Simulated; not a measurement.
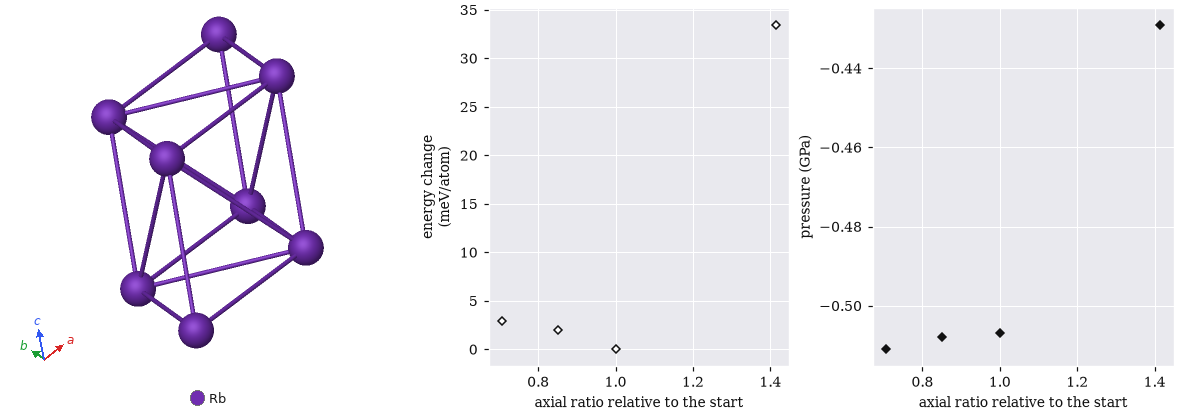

The figure shows the energy change and pressure against relative axial ratio for Rb, space group Fm-3m (No. 225). The cell is drawn beside the plot.

Structure:
```yaml
crystal:
  lattice:
    - [0.00000, 3.63988, 3.63988]
    - [3.63988, 0.00000, 3.63988]
    - [3.63988, 3.63988, 0.00000]
  atoms:
    - { symbol: Rb, position: [0.00000, 0.00000, 0.00000] }
```

Calculation: deformation of a crystal at fixed volume, lengths along the axis scaled against those across it, fractional coordinates fixed, by plane-wave density functional theory with PAW datasets, free energies less that of the undisturbed cell, pressure positive in compression; scalar-relativistic. Level: LDA, no spin polarisation.

wave cutoff 420 eV; k mesh 12×12×12; occupations Gaussian; smearing width 0.15 eV; k shift (0, 0, 0) (mesh steps); start as given; path tetragonal; axis direction (0, 0, 1) (Cartesian unit vector).

The point at relative axial ratio 1.200 is left out of the plot. What does the calculation give there?

```json
{"axial ratio relative to the start": "1.200", "energy change (meV/atom)": "7.48", "pressure (GPa)": "-0.498"}
```

Note: reference crystal is not relaxed.

Time and hardware: 5 of the runs behind this (LDA single point) took 4.1 to 11 s of wall time each (median 8.6 s), on one thread (processor not recorded). Launch command: `dft run input.yaml --threads 1 --pin off --max-ram 1228MiB --backend cpu --events-out ev --progress --plain --runs-dir out`. The program was a development build.
